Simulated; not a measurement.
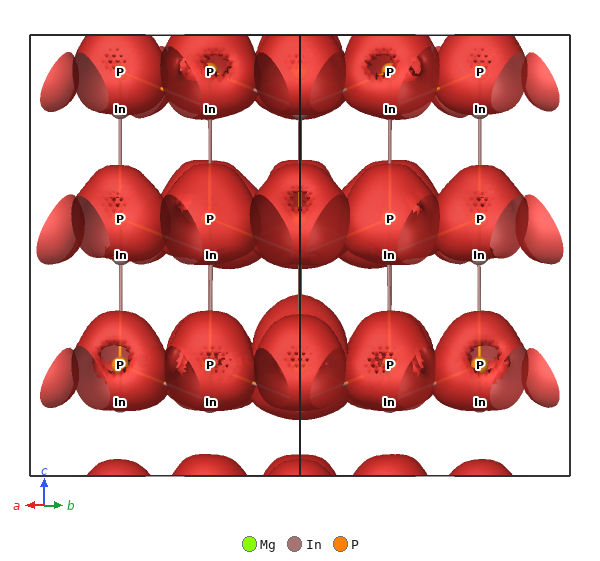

Figure 1: Mg on an indium site in InP (54-site supercell, charge −1 at the neutral defect's positions). Change of density from the neutral defect, for each electron added, positive where density is gained: red surfaces at +0.0015, none at −0.0015 1/Å³, in the supercell (defect at the centre) seen along [110] (the regions close to the nuclei are left out). Cores are masked to 0.9 Å (Mg), 0.9 Å (In) and 0.8 Å (P).

Host space group F-43m; k mesh 1×1×1 (Γ alone, too coarse to place levels well against the band edges), Gaussian smearing of 0.05 eV; spin-polarised; the charge is compensated by a uniform background, with no correction for the cell's size. The defect started at one place with small seeded moments; other sites and spin states weren't tried.

These are results of DFT PBE, scalar-relativistic, plane waves, PAW, not measurements.

In a PAW calculation such maps are meaningful between the atoms, not at the nuclei.

Q: Does the defect hold the charge?

A: The map is the change of the whole density, so it holds the host's screening as well as the carrier: under 10 % of it stands above the even share that like atoms far from the site hold, and about 15 % lies on the five atoms within 2.5 Å of the site, out of 54.
- Shares are sums over atomic cells sized by the Bader volumes.
- Neither charge state keeps a moment in this calculation; in the one with an odd electron count both spins share partly filled bands, which isn't shown to be the ground state.
- The neutral cell has no gap at its Fermi level: its highest electrons sit in a partly filled band, so moments needn't be whole; PBE's narrow gaps, its spreading of carriers and the small cell can add to this.

Cost: 4 timed runs behind this (inputs of 54 atoms) took 4.2 s to 1.8 min of wall time each, on 8 threads of Intel Xeon Platinum 8375C (Ice Lake). Launch command: `dft run input.yaml --threads 8 --pin off --max-ram 16384MiB --backend cpu --events-out ev --progress --plain --runs-dir out`. The machines were shared, and the program was a development build.
